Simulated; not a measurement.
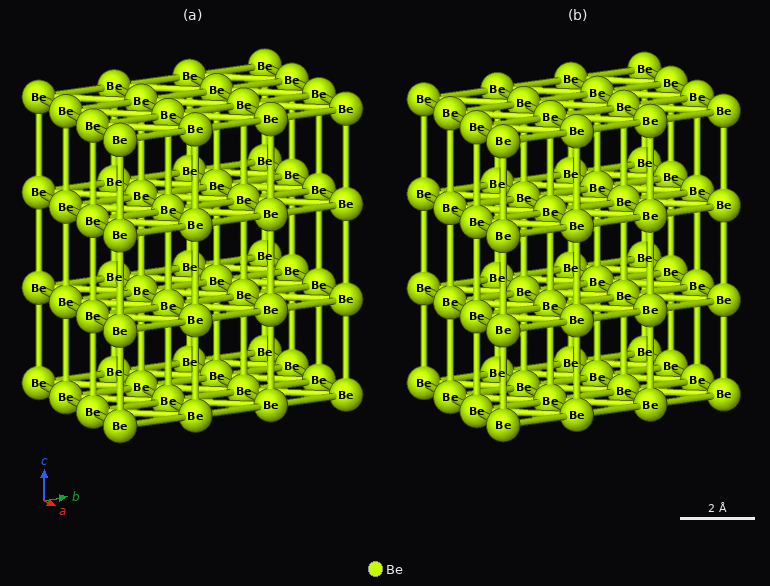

Left: a symmetric starting cell of Be (made from another compound by putting Be in place of Ba). Right: the same structure after one change, at the same scale. A ball-and-stick model of the cell of the calculation, repeated 3 × 3 × 3 with one cell outlined, seen slightly off an axis.

Computed with an electronic-structure code, DFT PBEsol, scalar-relativistic, plane waves, PAW. (plane-wave cutoff 420 eV; k-point mesh 18 × 18 × 16; occupations gaussian; smearing width 0.1 eV; no spin polarisation)

> Which change leads from the left to the right?

The cell is strained by −0.9 % along c and −2.4 % across it (volume −5.5 %), the atoms keeping their fractional coordinates. No relaxation follows. The starting cell wasn't computed here and needn't be at equilibrium, so the pressure needn't be due to the change alone.

> And its effect?

Among the bonded contacts that change: Be–Be 2.880 → 2.811 Å, Be–Be 2.614 → 2.591 Å. The space group stays P6/mmm (No. 191). The pressure is −19.0 GPa (not all of it need come from the change, since the unchanged cell can be under pressure at this level too). The principal stresses (compression positive) are −12.9 GPa along c and −22.0 GPa across it. All forces vanish by symmetry.

Time and hardware: the PBEsol single point behind this took 4.2 s on one thread (processor not recorded). Command: `dft run input.yaml --threads 1 --pin off --max-ram 1331MiB --backend cpu --events-out ev --progress --plain --runs-dir out`. The program was a development build.
